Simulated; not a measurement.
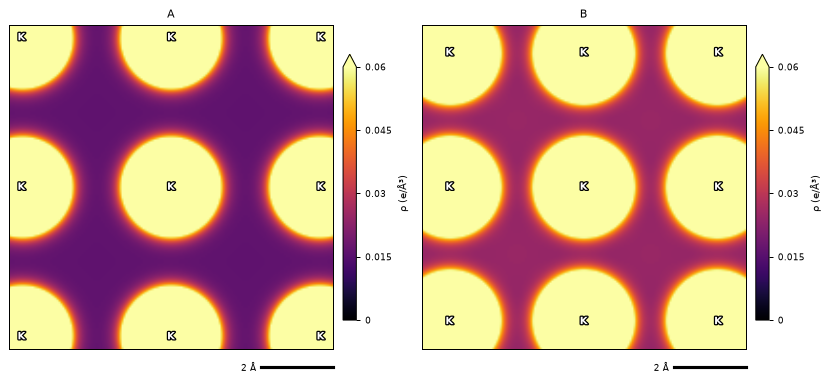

K. The valence pseudo-density of two cells that differ in size and shape, on the (001) plane of each (indices in the axes of the calculation cell), at one length scale and on one colour scale: A has 80.1 Å³ an atom and B 71.5.

These are results of DFT r2SCAN, scalar-relativistic, plane waves, PAW, not measurements.

> What does the compression do to the bonding and the properties?

From the larger cell to the smaller, the shortest K–K contact goes from 4.16 to 3.74 Å, and the density at its midpoint from 0.02 to 0.03 e/Å³; the pressure goes from 0.0 to 0.9 GPa.

Timing: of two timed runs behind this (r2SCAN single point), the shorter took 5.2 s of wall time and the longer 5.6 s, on one thread of AMD EPYC 9R45 (Zen 5). The hosts were shared with other jobs. The program was a development build.
